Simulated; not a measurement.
# InGaN2: band-structure calculation (part 2 of 2)

The same run, continued: InGaN2 (Cm, 4 atoms in the cell); DFT, HSE06, plane waves, PAW, no spin polarisation; cutoff 420 eV, 6×6×4 k-mesh, fixed occupations. The structure derives from a Materials Project entry. The geometry comes from this level: r2SCAN (a point of a series of strains). It belongs to a series of runs on one base structure; here: uniaxial_y strain -1.2%.

### Output, continued
```
  k-point 2: bands = ["-7.7278", "-7.6302", "-6.8375", "-6.8326", "-6.6580", "-6.6556", "-5.9316", "-5.7261", "-5.7059", "-5.2779", "-5.2772", "-5.2260", "4.7660", "5.2787", "8.0955", "8.1558", "8.8422", "8.9114", "13.0337", "13.6785", "17.1479", "19.3481", "19.8234"]
  k-point 46: bands = ["-7.7815", "-7.6444", "-6.7570", "-6.7118", "-6.6494", "-6.5441", "-5.7961", "-5.5245", "-5.4592", "-5.2631", "-4.2924", "-3.3088", "2.7681", "3.7422", "5.2802", "6.0550", "7.0879", "7.5362", "15.0045", "15.3423", "16.9484", "18.3185", "18.8862"]
```

### File bands.tsv
```
# k_distance	band_0	band_1	band_2	band_3	band_4	band_5	band_6	band_7	band_8	band_9	band_10	band_11	band_12	band_13	band_14	band_15	band_16	band_17	band_18	band_19	band_20	band_21	band_22
# fermi_ev = 9.193452
# lock_threshold_ev = 1e-6
# [0, 0, 0] at k_distance = 0.000000
# [0.5, 0, 0] at k_distance = 1.083078
# [0.3333333333, 0.3333333333, 0] at k_distance = 1.712116
# [0, 0, 0.5] at k_distance = 3.093582
# [0.5, 0, 0.5] at k_distance = 4.176660
# [0.3333333333, 0.3333333333, 0.5] at k_distance = 4.805698
# levels_relative_to = fermi_ev
# free_energy_ev = -10153.496704
# largest_residual_norms_ev = 3.926e-4 5.391e-4 6.839e-4 1.063e-3 1.121e-3 7.667e-4 4.637e-4 4.337e-4 2.891e-4 3.517e-4 3.790e-4 2.820e-4 4.291e-4 3.948e-4 5.801e-4 9.745e-4 5.685e-4 9.347e-4 8.783e-4 8.200e-4 9.254e-4 9.051e-4 1.232e-3
0.000000	-16.998599	-16.917348	-16.030361	-16.025458	-15.849792	-15.847362	-15.569327	-14.922570	-14.902219	-14.468771	-14.467393	-13.235473	-7.196507	-1.370079	-1.295356	-0.360784	-0.051007	0.000000	1.416202	4.699010	9.012507	10.565401	10.737268
1.083078	-17.002498	-16.864219	-15.937520	-15.921492	-15.820081	-15.734983	-15.027175	-14.736249	-14.648628	-14.373019	-13.380327	-12.549762	-6.621180	-5.291462	-4.280799	-2.901365	-2.364743	-0.992599	5.360519	6.217765	6.344198	9.258285	10.640863
1.712116	-16.988111	-16.851936	-15.964065	-15.881857	-15.857871	-15.713369	-14.938906	-14.736239	-14.584178	-14.533722	-13.126268	-12.246412	-5.876350	-5.292880	-4.968533	-3.186440	-2.975363	-2.660555	5.636199	7.820483	7.936170	8.978053	10.117066
3.093582	-16.921249	-16.823634	-16.030914	-16.026018	-15.851435	-15.849090	-15.125020	-14.919575	-14.899401	-14.471338	-14.470637	-14.419491	-4.427443	-3.914721	-1.097946	-1.037618	-0.351242	-0.282027	3.840233	4.485043	7.954421	10.154677	10.629924
4.176660	-16.976002	-16.831296	-15.937325	-15.930279	-15.818633	-15.760573	-14.941798	-14.715583	-14.663997	-14.374190	-13.496687	-12.599106	-6.956631	-6.254964	-2.419127	-2.373039	-1.832539	-1.638907	4.511965	4.937019	7.911307	9.408164	9.832107
4.805698	-16.963645	-16.820914	-15.950339	-15.890779	-15.854530	-15.746955	-14.868776	-14.766418	-14.584349	-14.537253	-13.249158	-12.193434	-6.525072	-5.780019	-4.438680	-3.855527	-2.006900	-1.428195	6.665333	6.771364	7.049081	8.473957	9.027358
```

### File v_z.tsv
```
# z_ang	v_es[eV]	v_tot[eV]
# format = dft-planar-average/11
# xc	hse06
# density_cutoff_ev	1680
# datasets	In=:simpson_from_first_knot:soft:fock:shift=0	Ga=:simpson_from_first_knot:soft:fock:shift=0	N=:simpson_from_first_knot:soft:fock:shift=0
# lattice	3.359385203	-0.000000000	0.000000000
# lattice	-1.679692601	2.874983034	0.000000000
# lattice	0.000000000	0.000000000	5.504822432
# sites	4
# site	49	0.000000000	0.003674535	5.486449867
# site	31	1.679692601	0.957936278	2.726571990
# site	7	1.679692601	0.950143974	0.809231454
# site	7	0.000000000	0.004900568	3.317351147
0.000000	-8.900701e-1	-1.217547e1
0.137621	-1.013956e0	-1.254388e1
0.275241	-1.309009e0	-1.289327e1
0.412862	-1.499034e0	-1.291587e1
0.550482	-1.184117e0	-1.223072e1
0.688103	-8.616418e-2	-1.061624e1
0.825723	1.788077e0	-8.183615e0
0.963344	4.125355e0	-5.300357e0
1.100964	6.601809e0	-2.265289e0
1.238585	9.023244e0	7.517638e-1
1.376206	1.100282e1	3.325817e0
1.513826	1.207386e1	4.870819e0
1.651447	1.208818e1	5.114919e0
1.789067	1.133111e1	4.437770e0
1.926688	9.980000e0	3.136337e0
2.064308	8.382823e0	1.326994e0
2.201929	6.961140e0	-7.236519e-1
2.339550	5.846565e0	-2.601607e0
2.477170	5.026381e0	-4.139549e0
2.614791	4.233146e0	-5.558712e0
2.752411	3.036755e0	-7.249972e0
2.890032	1.550607e0	-9.055813e0
3.027652	2.486757e-1	-1.045433e1
3.165273	-3.432677e-1	-1.092861e1
3.302893	1.800406e-1	-1.007968e1
3.440514	1.932809e0	-7.877926e0
3.578135	4.612082e0	-4.653418e0
3.715755	7.492344e0	-1.170045e0
3.853376	9.903433e0	1.874948e0
3.990996	1.146336e1	4.020346e0
4.128617	1.195391e1	4.983611e0
4.266237	1.166941e1	4.903349e0
4.403858	1.089427e1	4.122619e0
4.541479	9.514039e0	2.835755e0
4.679099	7.498341e0	5.823345e-1
4.816720	5.181656e0	-2.491114e0
4.954340	2.998378e0	-5.599951e0
5.091961	1.228314e0	-8.290231e0
5.229581	1.699229e-2	-1.026950e1
5.367202	-6.601049e-1	-1.153620e1
```

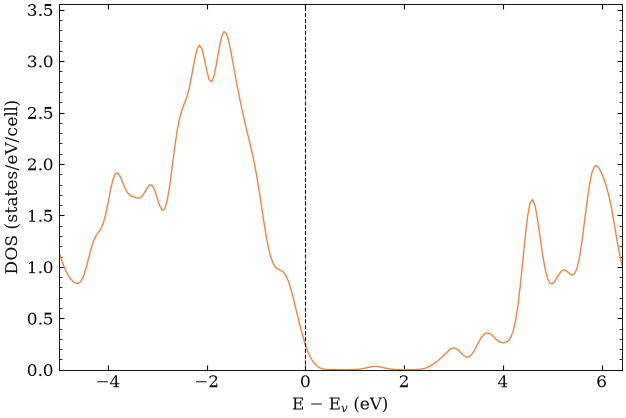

**Figure 1.** Density of states (the curve is built from the levels of the k mesh with Gaussians 0.4 eV wide, which also blur the band edges), with energies from the valence-band top. There is a gap of 1.42 eV on the k-point mesh. Small ripples come from the finite k-point mesh.

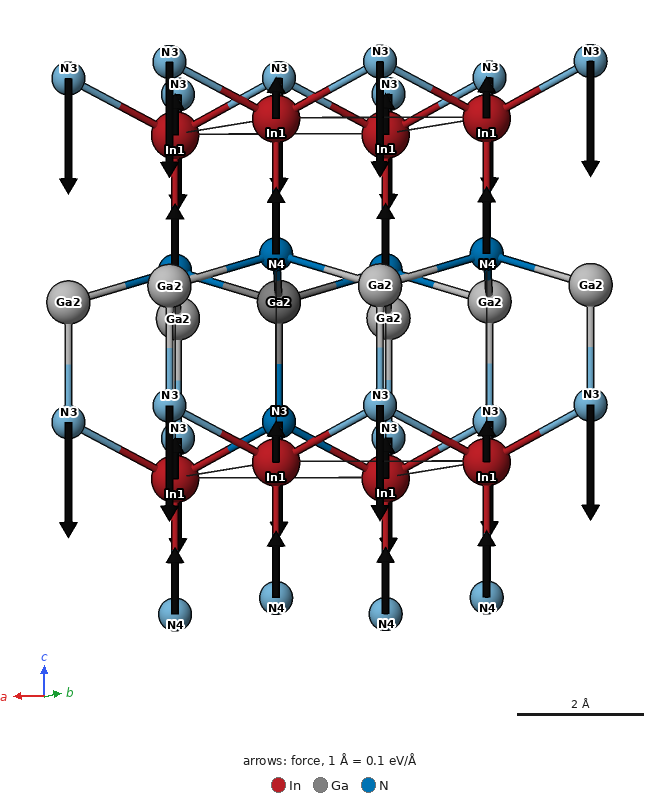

**Figure 2.** Forces on the atoms as black arrows (ball-and-stick view of the cell of the calculation, seen at an oblique angle; neighbours outside the cell are drawn fainter; atoms are numbered from 1 in the order of the input); the smallest are left out. The largest act on N3 (0.19 eV/Å); N4 (0.11 eV/Å); In1 (0.07 eV/Å). The geometry is not a stationary point of this energy.

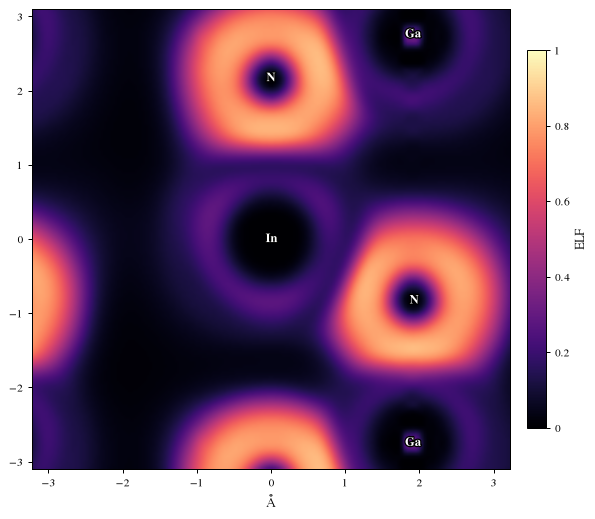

**Figure 3.** Electron localisation function on the (010) plane of the conventional cell. Atoms in the plane: In, Ga and N. Ga–N (1.92 Å): the ELF is about 0.50 at the midpoint. In–N (2.10 Å): the ELF is about 0.25 at the midpoint. Ga–N (2.01 Å): the ELF is about 0.45 at the midpoint. In–N (2.17 Å): the ELF is about 0.25 at the midpoint. In a PAW calculation such maps are meaningful between the atoms, not at the nuclei.

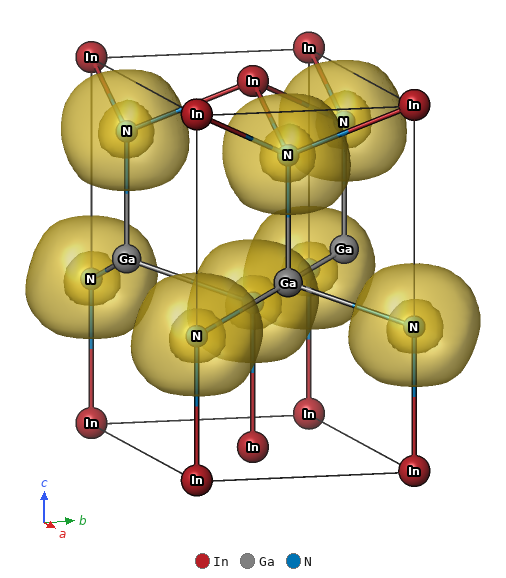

**Figure 4.** Isosurface of the electron localisation function at 0.65 (yellow), seen slightly off an axis. Only the valence region is drawn (cores and ρ < 0.01 e/Å³ removed). Sticks mark near contacts. The outline is the cell set on symmetry axes. Values along the shortest contacts: Ga–N (1.92 Å): the ELF is about 0.50 at the midpoint. In–N (2.10 Å): the ELF is about 0.25 at the midpoint.

The run was set up as follows.

### Input
```yaml
crystal:
  lattice:
    - [3.3593852029, 0.0, 0.0]
    - [-1.6796926014, 2.8749830343, 0.0]
    - [0.0, 0.0, 5.5048224323]
  atoms:
    - { symbol: In, position: [0.0006390534, 0.0012781068, 0.99666246] }
    - { symbol: Ga, position: [0.6665985966, 0.3331971933, 0.4953060745] }
    - { symbol: "N", position: [0.6652434054, 0.3304868108, 0.1470040976] }
    - { symbol: "N", position: [0.0008522778, 0.0017045556, 0.6026263677] }
kpoints:
  mp_grid: { grid: [6, 6, 4] }
  band_path:
    path:
      - [0.0, 0.0, 0.0]
      - [0.5, 0.0, 0.0]
      - [0.3333333333, 0.3333333333, 0.0]
      - [0.0, 0.0, 0.5]
      - [0.5, 0.0, 0.5]
      - [0.3333333333, 0.3333333333, 0.5]
    npoints: 1
hamiltonian:
  xc: hse06
scf:
  occupations: { method: fixed }
  n_extra_bands: 5
output:
  forces: true
  stress: true
  eigenvalues: true
  write_density: true
  write_potential: true
  elf: true
  volumetric_format: npy
```

Launched with:
```bash
dft run input.yaml --threads 4 --pin off --max-ram 4608MiB --backend cpu --events-out ev --progress --plain --runs-dir out
```

### Summary

| quantity | value |
| --- | --- |
| outcome | converged |
| space group (tolerance 0.01 Å) | Cm (8) |
| electrons treated | 36 |
| free energy | −10153.4967 eV |
| Fermi energy | 9.193 eV |
| gap on the k-point mesh | 1.42 eV |
| pressure | 0.99 GPa |
| largest force (length of the vector) | 0.187 eV/Å |
| hardware | 4 threads of Intel Xeon @ 2.50GHz (Skylake/Cascade Lake), 189 GiB of memory available, shared host |
| wall time | 7 min (CPU time 12 min) |
| peak memory | 2.3 GiB |

### Remarks

The program warns: the exchange loop's threshold is looser than advised for the stress; the SCF threshold is looser than advised for the printed stress.
